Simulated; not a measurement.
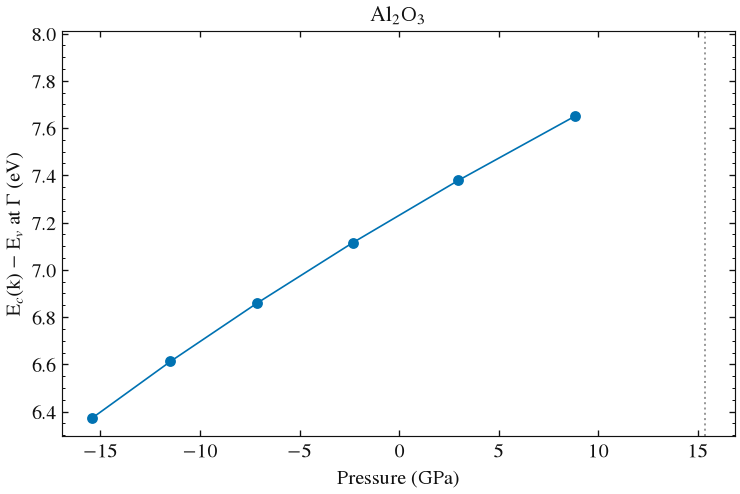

Lowest conduction level at Γ, counted from the valence-band top at Γ. One run is left out (dotted line).

System: corundum-type Al₂O₃, space group R-3c (No. 167), 10 atoms in the primitive cell. The cell is scaled at fixed shape and fractional positions. At 8.50 Å³/atom, a = 4.760 Å, c = 12.996 Å (hexagonal axes). Method: r2SCAN with D3(BJ) dispersion, built-in PAW, no spin polarisation, no spin-orbit coupling, 7×7×7 k mesh, 500 eV cutoff, Fermi-Dirac smearing of 0.05 eV.

```
 pressure  Γ (eV)  volume (Å³/atom)
−15.4 GPa    6.37              9.01
−11.5 GPa    6.61              8.84
 −7.1 GPa    6.86              8.67
 −2.3 GPa    7.11              8.50
  3.0 GPa    7.38              8.33
  8.9 GPa    7.65              8.16
```

Question: What does the missing run, at 15.3 GPa, give?

Answer: A fit through the other points gives 7.92 eV at Γ (a parabola). The run itself gives 7.93 eV, within 0.01 eV of the estimate.

Question: What is the pressure coefficient?

Answer: A straight line through the points has a slope of +51 at Γ (meV per GPa). The points bend away from straight lines by up to 0.05 eV, so these are means over the range.

The PAW data sets were made with another functional. LDA, GGA and most meta-GGA functionals understate gaps. A mesh with an odd division misses points of the zone boundary, where a smaller gap can lie.

Cost: 7 timed runs behind this (r2SCAN+D3(BJ) single point; inputs of 10 atoms) took 4.5 to 6.7 s of wall time each (median 5.5 s), on 2 threads of Intel Xeon Platinum 8581C (Emerald Rapids). Launch command: `dft run input.yaml --threads 2 --pin off --max-ram 5120MiB --backend cpu --events-out ev --progress --plain --runs-dir out`. The hosts were shared, so the times are rough. The program was a development build.
